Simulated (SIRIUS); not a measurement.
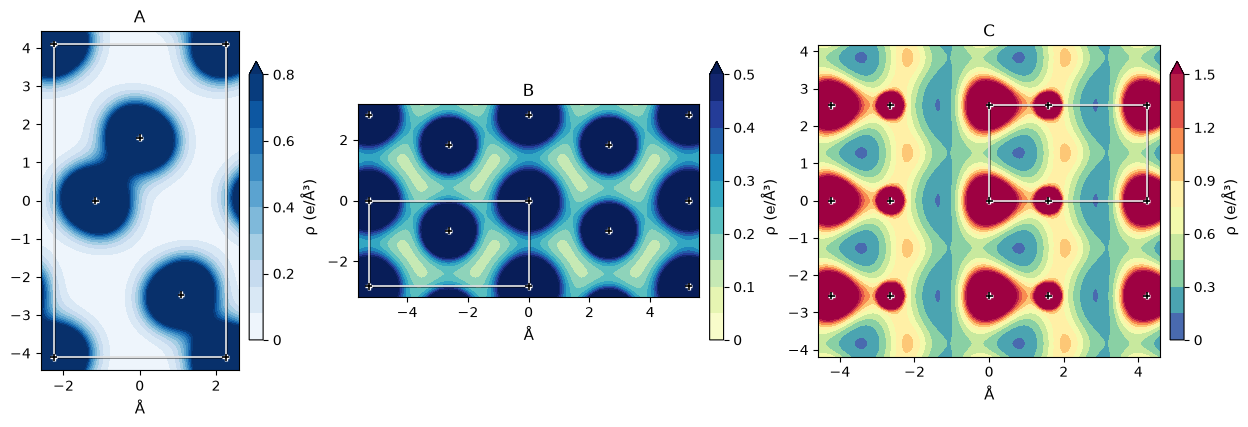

The total electron density of 3 systems, each on a plane through atoms (crosses mark nuclei in the plane).

Method: Kohn-Sham DFT of a periodic cell, PBEsol, all-electron FP-LAPW (SIRIUS 7.12.0).

System 1: Cl, the (100) plane of the conventional cell. Space group Cmce.

System 2: GaAs, the (100) plane of the conventional cell. Space group Pmm2; a cell that goes back to a database of computed crystals (as listed there, or changed since), not necessarily the ambient phase.

```
As Ga
1.0
     2.67506    0.00000    0.00000
     0.00000    5.26948    0.00000
     0.00000    0.00000    2.82210
As Ga
1 1
Cartesian
  0.0000 0.0000 0.0017
  0.0000 2.6347 1.8326
```

System 3: BN, the (11̄0) plane of the conventional cell. Space group P6₃mc; a cell that goes back to a database of computed crystals (as listed there, or changed since), not necessarily the ambient phase.

```
CELL_PARAMETERS angstrom
2.55394 0.00000 0.00000
-1.27697 2.21178 0.00000
0.00000 0.00000 4.22685
ATOMIC_POSITIONS crystal
N 0.33333 0.66667 0.12528
N 0.66667 0.33333 0.62528
B 0.33333 0.66667 0.49972
B 0.66667 0.33333 0.99972
```

### Which map belongs to which system?

Panel A is system 1, Cl: the plane holds Cl. Cl–Cl (2.02 Å): the density is about 1.1 e/Å³ at the midpoint. Panel B is system 2, GaAs: the plane holds As and Ga. Ga–As (2.82 Å): the density is about 0.25 e/Å³ at the midpoint. Panel C is system 3, BN: the plane holds N and B. B–N (1.58 Å): ρ is about 1.4 e/Å³ halfway.

Timing: 3 timed runs behind this (PBEsol single point; inputs of 2 to 4 atoms) took 63 s to 10 min of wall time each, on one thread of various AMD EPYC and Intel Xeon processors. The hosts were shared with other jobs.
